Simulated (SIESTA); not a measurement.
# NbP: 6 runs along one coordinate

System: NbP (I4₁md, 4 atoms in the cell).
Method: Kohn-Sham DFT of a periodic cell, PBE, PseudoDojo 0.4 standard, converted to PSML, no spin polarisation (SIESTA 5.4.2).

The 6 runs differ only in the geometry, by an even scaling of the cell at fixed fractional positions. The structure derives from a Materials Project entry.

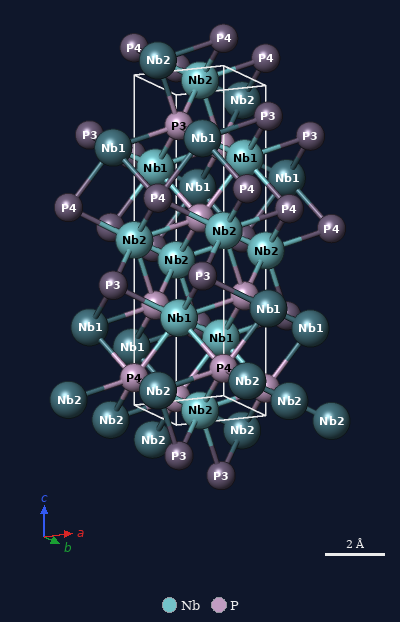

Figure 1. The structure of run 4 (ball-and-stick view of the cell 2 times as large as that of the calculation, set on its symmetry axes, seen at an oblique angle; neighbours outside the cell are drawn fainter; atoms are numbered from 1 in the order of the input). An atom can appear more than once, as a periodic image.

## Input of run 4
```
SystemName                      NbP
SystemLabel                     NbP
NumberOfSpecies                 2
NumberOfAtoms                   4
%block ChemicalSpeciesLabel
  1  41 Nb
  2  15 P
%endblock ChemicalSpeciesLabel

LatticeConstant                 1.0 Ang
%block LatticeVectors
    -1.6749232544     1.6749232544     5.7401081759
     1.6749232544    -1.6749232544     5.7401081759
     1.6749232544     1.6749232544    -5.7401081759
%endblock LatticeVectors
AtomicCoordinatesFormat         Fractional
%block AtomicCoordinatesAndAtomicSpecies
     0.2498808000     0.7498808000     0.5000000000  1  Nb
     0.4998808000     0.4998808000     0.0000000000  1  Nb
     0.8327477700     0.3327477700     0.5000000000  2  P
     0.0827477700     0.0827477700     0.0000000000  2  P
%endblock AtomicCoordinatesAndAtomicSpecies

%block kgrid.MonkhorstPack
   11   0   0  0.0
    0  11   0  0.0
    0   0  11  0.0
%endblock kgrid.MonkhorstPack
XC.Functional                   GGA
XC.Authors                      PBE
PAO.BasisSize                   DZP
PAO.EnergyShift                 0.003 Ry
Mesh.Cutoff                     800 Ry
OccupationFunction              FD
ElectronicTemperature           0.05 eV
MaxSCFIterations                120
SCF.MustConverge                false
SCF.Mixer.Method                Pulay
SCF.Mixer.Weight                0.25
SCF.Mixer.History               8
SCF.DM.Tolerance                5.0e-05
SCF.H.Tolerance                 1.0e-03 eV
WriteForces                     true
Charge.Mulliken                 end
Charge.Hirshfeld                end
Charge.Voronoi                  end
SaveRho                         true
SaveElectrostaticPotential      true
%block PAO.Basis
  Nb 5
  n=4 0 2
    3.366 0.000
  n=5 0 2
    9.205 0.000
  n=4 1 2
    3.905 0.000
  n=5 1 1
    9.205
  n=4 2 2
    7.356 0.000
%endblock PAO.Basis
```

Command:
```bash
siesta NbP.fdf > NbP.out 2>&1
```

Run 3 has the same physical settings and fractional positions; its lattice vectors (Å) are:
```
  -1.663682    1.663682    5.701583
   1.663682   -1.663682    5.701583
   1.663682    1.663682   -5.701583
```

## Results, with one run withheld

```csv
run,volume per atom (Å³),"free energy per atom, from the lowest run given (meV)",pressure (GPa)
1,15.137,42.77,14.17
2,15.459,19.37,9.21
3,15.781,?,?
4,16.103,0.00,0.76
5,16.425,2.15,−2.83
6,16.747,11.18,−6.09
```

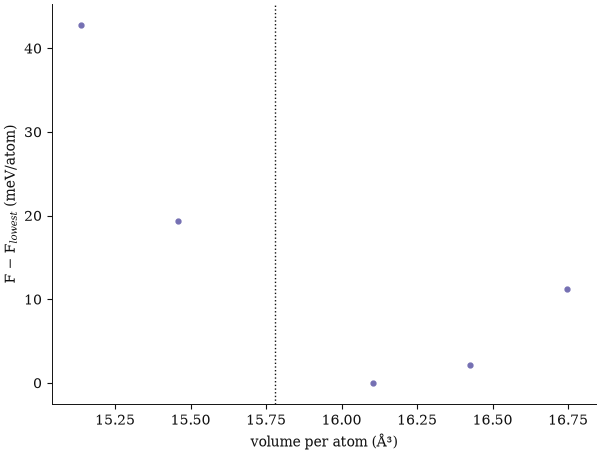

Figure 2. Free energy per atom of the runs given; the dotted line marks run 3.

Fit the runs given and predict run 3.

A cubic polynomial in V^(−2/3) (the Birch–Murnaghan form), fitted to the 5 runs given, misses them by at most 0.01 meV per atom. With x = V^(−2/3) − 0.15778 Å⁻², it reads F = 1.4831 + 2386.7 x + 8.6836e+05 x² + 1.0863e+06 x³ (meV per atom). At run 3 it gives 5.44 meV per atom, and the run itself gives 5.45. The slope of the fit gives a pressure −dF/dV of 4.75 GPa there, and the run prints 4.74 GPa. The fit has its minimum at 16.167 Å³ per atom, where V d²F/dV² gives 186 GPa. Cell shape and fractional positions are held, so this is the stiffness under even scaling; the relaxed bulk modulus wasn't computed.

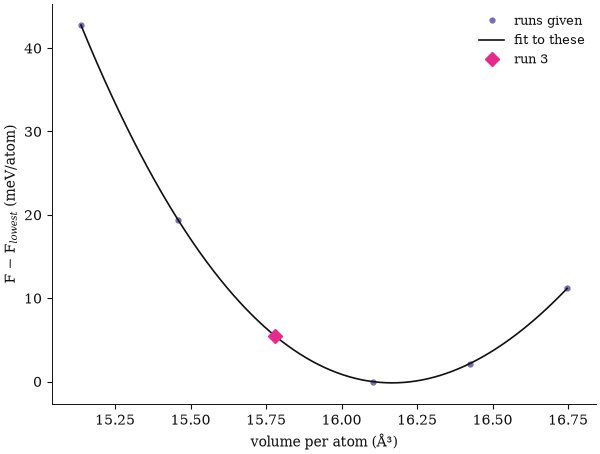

Figure 3. The fit and the withheld run.

## Some lines of the output (run 3)
```
[...]
outcell: Cell volume (Ang**3)        :     63.1242
stepf: Fermi-Dirac step function
siesta: Etot    =     -3763.714326
siesta: FreeEng =     -3763.717337
        iscf     Eharris(eV)        E_KS(eV)     FreeEng(eV)     dDmax    Ef(eV) dHmax(eV)
siesta: E_KS(eV) =            -3769.7577
siesta: E_KS - E_eggbox =     -3769.7577
siesta: Etot    =     -3769.757694
siesta: FreeEng =     -3769.763314
siesta:         Fermi =      -5.515823
siesta: Cell volume =         63.124212 Ang**3
    Orbital volume contribution        =           5.388514 eV
```

Notes: Points of doubt noted for this run: mulliken charges of long orbitals. With a small basis of atomic orbitals these values can differ much from converged plane-wave results.

Cost: 6 timed runs behind this (PBE single point; inputs of 4 atoms) needed 5.3 to 12 min of wall time each (median 5.8 min), on one thread of AMD EPYC 7R43 (Zen 3) or Intel Xeon Platinum 8488C (Sapphire Rapids). Launch command of the longest: `siesta < NbP.fdf > NbP.out 2>&1`. The hosts were shared with other jobs, which can slow a run.
